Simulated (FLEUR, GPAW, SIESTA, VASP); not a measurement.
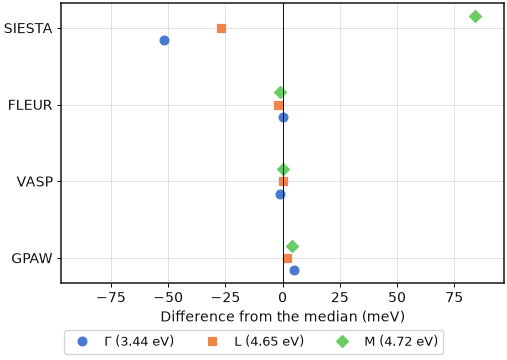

Lowest conduction level at each named k point, counted from the valence-band top at Γ, for wurtzite MgS, space group P6_3mc, 4 atoms in the cell; a = 4.035 Å, c = 6.432 Å (hexagonal axes). Four programs ran PBE (no spin polarisation, no spin-orbit coupling) on the same cell and 8×8×4 k mesh. The plot shows each result less the median of the plane-wave and all-electron runs, which the legend gives.

### How well do the programs agree?

The plane-wave and all-electron programs (FLEUR, VASP and GPAW) agree within 6 meV at these points; their potentials differ as well, also in the shells treated as valence. SIESTA departs by up to +84 meV (at M).

```csv
program,kind,valence electrons,Γ (eV),L (eV),M (eV)
GPAW,plane waves,32,3.441,4.649,4.726
VASP,plane waves,16,3.435,4.647,4.722
FLEUR,all-electron,–,3.436,4.645,4.721
SIESTA,local basis,32,3.384,4.620,4.806
```

Settings. GPAW PAW data sets (gpaw-data 1.2.1), 800 eV cutoff, Fermi-Dirac smearing of 0.05 eV (GPAW 26.7.0). VASP PAW PBE potentials, release 64 (S, Mg), 520 eV cutoff, Fermi-Dirac smearing of 0.05 eV (VASP 6.6.1). all-electron, Fermi-Dirac smearing of 0.05 eV (FLEUR MaX-R8.1 (later development tree)). PseudoDojo 0.4 standard (PBE files), Fermi-Dirac smearing of 0.05 eV (SIESTA).

LDA, GGA and most meta-GGA functionals understate gaps. The usual form of MgS is rocksalt. SIESTA: the basis of atomic orbitals isn't converged, which shifts gaps and empty levels.

Wall-clock with 4 atoms in the input: PBE single point in GPAW, 81 s on one thread, on Arm Neoverse V1 or Intel Xeon Platinum 8375C (Ice Lake). The hosts were shared with other jobs.
